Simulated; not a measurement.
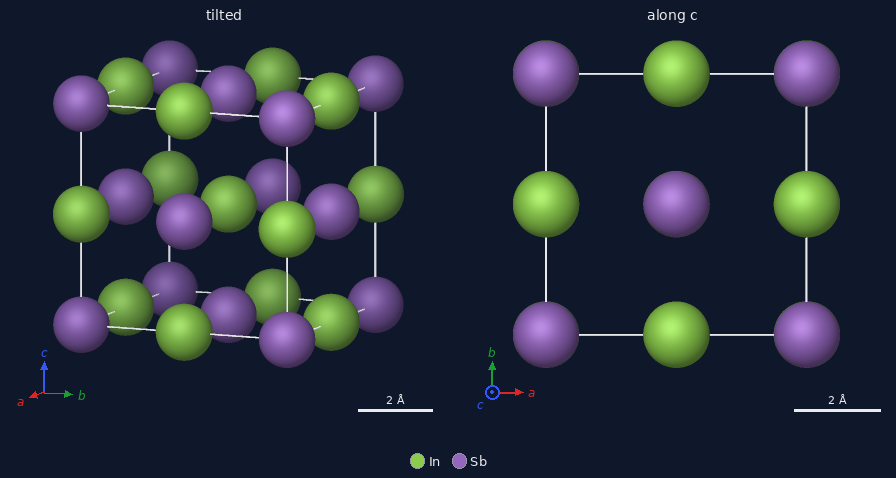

Crystal structure, spheres-only style, seen slightly off an axis and along the c axis. The parallelepiped is the drawn cell (a repeat of the simulation cell). Cell: a = 6.08 Å, b = 6.08 Å, c = 6.10 Å, α = 90.00°, β = 90.00°, γ = 90.00°.

Provenance: a structure listed in the Materials Project. Earlier steps of the study may have refined or changed the cell and positions. It was run through an electronic-structure code as a DFT input.

Question: Caption:

Answer: The structure is one of InSb. Strictly the space group is I4/mmm (No. 139, within 0.01 Å). It is a distorted form of a face-centred cubic structure, space group Fm-3m (No. 225) within 0.25 Å: rock salt (NaCl type). The cell holds 8 atoms (4 In, 4 Sb), Z = 4. Each In atom has six Sb in an octahedral arrangement at about 3.0 Å around it. Sb is coordinated by six In in an octahedral arrangement at about 3.0 Å.

Run with an electronic-structure code, DFT r2SCAN, scalar-relativistic, plane waves, PAW and these settings: wavefunction cutoff 500 eV, k-points about 0.15 Å⁻¹ apart, Gaussian smearing of 0.1 eV, no spin polarisation.

Question: What is the band gap, if any?

Answer: No gap: in this calculation bands cross the Fermi level.

Question: State the Bader charges by element.

Answer: In +0.48 e; Sb -0.48 e.

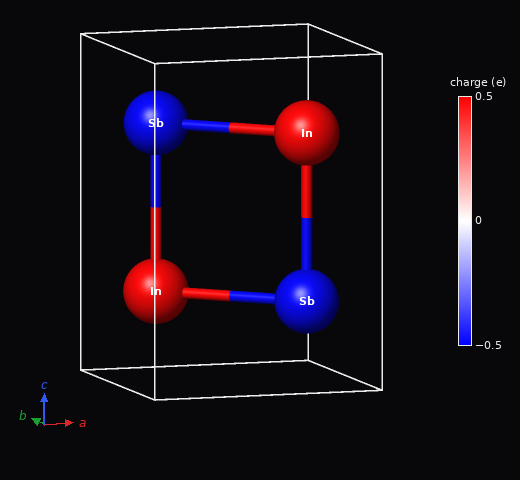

The atoms coloured by those charges. The run's cell of 4 atoms is drawn, so axes and origin can differ from the first picture.

Question: Is the structure relaxed at this level of theory?

Answer: Yes. All forces vanish to within 0.01 eV/Å. The pressure is 0.0 GPa, close to zero.

Time and hardware: the r2SCAN single point behind this (4 atoms in its input) took 4.9 min of wall time on one thread of Intel Xeon Platinum 8375C (Ice Lake), with a peak memory of 1.6 GiB. Command: `dft run input.yaml --threads 1 --pin off --max-ram 2560MiB --backend cpu --events-out ev --progress --plain --runs-dir out`. The host was shared, and the program was a development build.
